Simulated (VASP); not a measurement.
**Geometry relaxation of MgO (part 2 of 2)**

The same run, continued: MgO (Fm-3m, 2 atoms in the cell); Kohn-Sham DFT of a periodic cell, PBE, VASP PAW PBE potentials, recommended, no spin polarisation (VASP 6.6.1); cutoff 520 eV, 2×2×2 k-mesh, Gaussian smearing of 0.02 eV. The structure derives from an entry of the Crystallography Open Database.

Geometry of the input (Å; fractional positions):
```
0.0000  2.1085  2.1085
2.1085  0.0000  2.1085
2.1085  2.1085  0.0000
Mg 0.0000  0.0000  0.0000
O  0.5000  0.5000  0.5000
```

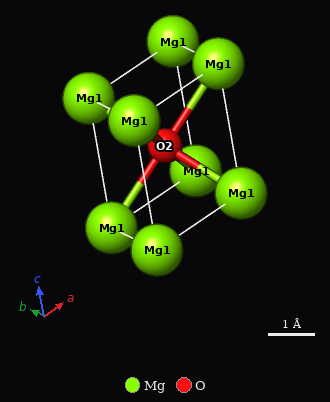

Fig. 1: The geometry at step 1 of the log (ball-and-stick view of the cell of the calculation, seen slightly off an axis; atoms are numbered from 1 in the order of the input).

## Parts of OUTCAR, continued
```
   k-points           NKPTS =      3   k-points in BZ     NKDIM =      3   number of bands    NBANDS=      8
   number of dos      NEDOS =    301   number of ions     NIONS =      2
   total plane-waves  NPLWV =  13824
   dimension x,y,z NGX =    24 NGY =   24 NGZ =   24
   dimension x,y,z NGXF=    48 NGYF=   48 NGZF=   48
   ions per type =               1   1
   NGX,Y,Z   is equivalent  to a cutoff of  13.38, 13.38, 13.38 a.u.
   NGXF,Y,Z  is equivalent  to a cutoff of  26.76, 26.76, 26.76 a.u.
 SYSTEM =  unknown system
   PREC   = accura    normal or accurate (medium, high low for compatibility)
   ISTART =      0    job   : 0-new  1-cont  2-samecut
   ICHARG =      2    charge: 1-file 2-atom 10-const
   ISPIN  =      1    spin polarized calculation?
   LNONCOLLINEAR =      F non collinear calculations
   LSORBIT =      F    spin-orbit coupling
   LASPH  =      T    aspherical Exc in radial PAW
   ENCUT  =  520.0 eV  38.22 Ry    6.18 a.u.   5.54  5.54  5.54*2*pi/ulx,y,z
   NELM   =     60;   NELMIN=  2; NELMDL= -5     # of ELM steps
   EDIFF  = 0.1E-06   stopping-criterion for ELM
   LREAL  =      F    real-space projection
   EDIFFG = -.2E-02   stopping-criterion for IOM
   NSW    =     80    number of steps for IOM
   IBRION =      2    ionic relax: 0-MD 1-quasi-New 2-CG
   NFREE  =      1    steps in history (QN), initial steepest desc. (CG)
   ISIF   =      3    stress and relaxation
   ISYM   =      2    0-nonsym 1-usesym 2-fastsym
   POTIM  = 0.5000    time-step for ionic-motion
   TEBEG  =    0.0;   TEEND  =   0.0 temperature during run
   PSTRESS=    0.0 pullay stress
   NELECT =       8.0000    total number of electrons
   NUPDOWN=      -1.0000    fix difference up-down
   EMIN   =  10.00;   EMAX   =-10.00  energy-range for DOS
   EFERMI =   0.00;   METHOD = LEGACY
   ISMEAR =     0;   SIGMA  =   0.02  broadening in eV -4-tet -1-fermi 0-gaus
   EFERMI_NEDOS =   21; number of points for ismear=-14 and -15
   IALGO  =     38    algorithm
   IMIX   =      4    mixing-type and parameters
     AMIX     =   0.40;   BMIX     =  1.00
     AMIX_MAG =   1.60;   BMIX_MAG =  1.00
  volume/ion in A,a.u.               =       9.37        63.26
  Fermi-wavevector in a.u.,A,eV,Ry     =   1.232503  2.329092 20.668107  1.519063
  Thomas-Fermi vector in A             =   2.367270
   LORBIT       =      0    0 simple, 1 ext, 2 COOP (PROOUT), +10 PAW based schemes
   GGA     = PE    functional components
   LHFCALC =     F    Hartree Fock is set to
   AEXX    =    0.0000 exact exchange contribution
   IVDW    =     0    specifies the selected vdW correction
   LEPSILON=     F    determine dielectric tensor
   LRPA    =     F    only Hartree local field effects (RPA)
 conjugate gradient relaxation of ions
 non-spin polarized calculation
 Gauss-broadening in eV      SIGMA  =   0.02
  energy-cutoff  :      520.00
  volume of cell :       18.75
 maximum number of plane-waves:       531
 NGX is ok and might be reduce to    24
   NGX = 11   NGY = 11   NGZ = 11

--------------------------------------- Ionic step        1  -------------------------------------------

 number of electron       8.0000005 magnetization

 Free energy of the ion-electron system (eV)
  ---------------------------------------------------
  ext. energy  EPLUGINS =         0.00000000
  ---------------------------------------------------
  free energy    TOTEN  =       -11.03492185 eV

  energy without entropy =      -11.03492185  energy(sigma->0) =      -11.03492185

------------------------ aborting loop because EDIFF is reached ----------------------------------------

  FORCE on cell =-STRESS in cart. coord.  units (eV):
  Direction    XX          YY          ZZ          XY          YZ          ZX
  --------------------------------------------------------------------------------------
  -------------------------------------------------------------------------------------
  Total        0.9336658      0.9336658      0.9336658      0.0000000      0.0000000     -0.0000000
  in kB       79.7905095     79.7905095     79.7905095      0.0000000      0.0000000     -0.0000000
  external PRESSURE =      79.7905095 kB  Pullay stress =       0.0000000 kB

 VOLUME and BASIS-vectors are now :
 -----------------------------------------------------------------------------
  energy-cutoff  :      520.00
  volume of cell :       18.75
      direct lattice vectors                 reciprocal lattice vectors
     0.000000000  2.108500000  2.108500000    -0.237135404  0.237135404  0.237135404
     2.108500000  0.000000000  2.108500000     0.237135404 -0.237135404  0.237135404
     2.108500000  2.108500000  0.000000000     0.237135404  0.237135404 -0.237135404

 POSITION                                       TOTAL-FORCE (eV/Angst)
 -----------------------------------------------------------------------------------
      0.00000      0.00000      0.00000         0.000000      0.000000      0.000000
      2.10850      2.10850      2.10850        -0.000000     -0.000000     -0.000000
 -----------------------------------------------------------------------------------
    total drift:                               -0.000000     -0.000000      0.000000

  FREE ENERGIE OF THE ION-ELECTRON SYSTEM (eV)
  ---------------------------------------------------
  free  energy   TOTEN  =       -11.0349218496 eV

  energy  without entropy=      -11.0349218496  energy(sigma->0) =      -11.03492185

--------------------------------------- Ionic step        2  -------------------------------------------

 number of electron       7.9999997 magnetization

------------------------ aborting loop because EDIFF is reached ----------------------------------------

  FORCE on cell =-STRESS in cart. coord.  units (eV):
  Direction    XX          YY          ZZ          XY          YZ          ZX
  --------------------------------------------------------------------------------------
  -------------------------------------------------------------------------------------
  Total       -0.3034017     -0.3034017     -0.3034017      0.0000000      0.0000000     -0.0000000
  in kB      -24.2527362    -24.2527362    -24.2527362      0.0000000      0.0000000     -0.0000000
  external PRESSURE =     -24.2527362 kB  Pullay stress =       0.0000000 kB

 VOLUME and BASIS-vectors are now :
 -----------------------------------------------------------------------------
  energy-cutoff  :      520.00
  volume of cell :       20.04
      direct lattice vectors                 reciprocal lattice vectors
     0.000000000  2.155986075  2.155986075    -0.231912444  0.231912444  0.231912444
     2.155986075  0.000000000  2.155986075     0.231912444 -0.231912444  0.231912444
     2.155986075  2.155986075 -0.000000000     0.231912444  0.231912444 -0.231912444

 POSITION                                       TOTAL-FORCE (eV/Angst)
 -----------------------------------------------------------------------------------
      0.00000      2.15599      2.15599         0.000000      0.000000      0.000000
      2.15599      2.15599      2.15599        -0.000000     -0.000000     -0.000000
 -----------------------------------------------------------------------------------
    total drift:                               -0.000000     -0.000000      0.000000

  FREE ENERGIE OF THE ION-ELECTRON SYSTEM (eV)
  ---------------------------------------------------
  free  energy   TOTEN  =       -11.0550495677 eV

  energy  without entropy=      -11.0550495677  energy(sigma->0) =      -11.05504957

--------------------------------------- Ionic step        3  -------------------------------------------

 number of electron       8.0000000 magnetization

 Free energy of the ion-electron system (eV)
  ---------------------------------------------------
  ext. energy  EPLUGINS =         0.00000000
  ---------------------------------------------------
  free energy    TOTEN  =       -11.05767635 eV

  energy without entropy =      -11.05767635  energy(sigma->0) =      -11.05767635

 E-fermi :   3.4763     XC(G=0): -10.7233     alpha+bet :-12.4813

 val. band max:        3.2988146937   @ k =   0.0000   0.0000   0.0000
 cond. band min:       7.2671669927   @ k =   0.0000   0.0000   0.0000
 fundamental gap:      3.9683522990
 Fermi energy:         3.4763350835

 k-point     1 :       0.0000    0.0000    0.0000
  band No.  band energies     occupation
      1     -13.7602      2.00000
      2       3.2988      2.00000
      3       3.2988      2.00000
      4       3.2988      2.00000
      5       7.2672      0.00000
      6      18.3823      0.00000
      7      18.3823      0.00000
      8      18.3823      0.00000

 k-point     2 :       0.5000    0.0000    0.0000
  band No.  band energies     occupation
      1     -12.5524      2.00000
      2      -1.2893      2.00000
      3       2.6744      2.00000
      4       2.6744      2.00000
      5      10.5374      0.00000
      6      15.2039      0.00000
      7      18.6206      0.00000
      8      18.6206      0.00000

 k-point     3 :       0.5000    0.5000    0.0000
  band No.  band energies     occupation
      1     -12.3001      2.00000
      2      -0.7469      2.00000
      3       1.9565      2.00000
      4       1.9565      2.00000
      5      11.9734      0.00000
      6      12.2653      0.00000
      7      15.7393      0.00000
      8      21.1935      0.00000

------------------------ aborting loop because EDIFF is reached ----------------------------------------

  FORCE on cell =-STRESS in cart. coord.  units (eV):
  Direction    XX          YY          ZZ          XY          YZ          ZX
  --------------------------------------------------------------------------------------
  -------------------------------------------------------------------------------------
  Total        0.0023165      0.0023165      0.0023165     -0.0000000      0.0000000      0.0000000
  in kB        0.1884105      0.1884105      0.1884105     -0.0000000      0.0000000      0.0000000
  external PRESSURE =       0.1884105 kB  Pullay stress =       0.0000000 kB

 VOLUME and BASIS-vectors are now :
 -----------------------------------------------------------------------------
  energy-cutoff  :      520.00
  volume of cell :       19.70
      direct lattice vectors                 reciprocal lattice vectors
     0.000000000  2.143573767  2.143573767    -0.233255327  0.233255327  0.233255327
     2.143573767  0.000000000  2.143573767     0.233255327 -0.233255327  0.233255327
     2.143573767  2.143573767 -0.000000000     0.233255327  0.233255327 -0.233255327

 POSITION                                       TOTAL-FORCE (eV/Angst)
 -----------------------------------------------------------------------------------
      0.00000      0.00000      0.00000         0.000000      0.000000      0.000000
      2.14357      2.14357      2.14357        -0.000000     -0.000000     -0.000000
 -----------------------------------------------------------------------------------
    total drift:                               -0.000000     -0.000000      0.000000

  FREE ENERGIE OF THE ION-ELECTRON SYSTEM (eV)
  ---------------------------------------------------
  free  energy   TOTEN  =       -11.0576763500 eV

  energy  without entropy=      -11.0576763500  energy(sigma->0) =      -11.05767635

 reached required accuracy - stopping structural energy minimisation
```

## CONTCAR
```
MgO
   1.00000000000000
     0.0000000000000000    2.1435737670970569    2.1435737670970569
     2.1435737670970569    0.0000000000000000    2.1435737670970569
     2.1435737670970569    2.1435737670970569   -0.0000000000000000
  Mg              O
     1     1
Direct
     0.0000000000000000    0.0000000000000000    0.0000000000000000
     0.5000000000000000    0.5000000000000000    0.5000000000000000

  0.00000000E+00  0.00000000E+00  0.00000000E+00
  0.00000000E+00  0.00000000E+00  0.00000000E+00
```

## Trajectory as extended XYZ (Å, eV, eV/Å), 3 frames, from step=0 to step=2
```
2
Lattice="0.0000 2.1085 2.1085 2.1085 0.0000 2.1085 2.1085 2.1085 0.0000" Properties=species:S:1:pos:R:3:forces:R:3 step=0 energy=-11.03492
Mg    0.0000    0.0000    0.0000    0.0000   0.0000   0.0000
O     2.1085    2.1085    2.1085    0.0000   0.0000   0.0000
2
Lattice="0.0000 2.1560 2.1560 2.1560 0.0000 2.1560 2.1560 2.1560 -0.0000" Properties=species:S:1:pos:R:3:forces:R:3 step=1 energy=-11.05505
Mg    0.0000    2.1560    2.1560    0.0000   0.0000   0.0000
O     2.1560    2.1560    2.1560    0.0000   0.0000   0.0000
2
Lattice="0.0000 2.1436 2.1436 2.1436 0.0000 2.1436 2.1436 2.1436 -0.0000" Properties=species:S:1:pos:R:3:forces:R:3 step=2 energy=-11.05768
Mg    0.0000    0.0000    0.0000    0.0000   0.0000   0.0000
O     2.1436    2.1436    2.1436    0.0000   0.0000   0.0000
```

## Summary

```csv
quantity,value
outcome,converged
space group (tolerance 0.01 Å),Fm-3m (225)
electrons treated,8
free energy,−11.0577 eV
gap on the k-point mesh,3.97 eV
pressure,0.02 GPa
final volume,19.70 Å³
largest force (length of the vector) at the end,under 0.001 eV/Å
final cell,"a = 3.031 Å, b = 3.031 Å, c = 3.031 Å, α = 60.00°, β = 60.00°, γ = 60.00°"
hardware,"1 thread of AMD EPYC (Zen 3), 1656 GiB of memory available, shared host"
wall time,6.3 s
peak memory,0.11 GiB
```

## Remarks

The mesh needn't hold the band edges, so the true gap of this method can differ. The k-point mesh may be coarse for a cell of this size, so the results may not be converged. The volume changed by more than 5 % on the plane waves of the start, so the result carries a basis error; a second relaxation from the end is advised.
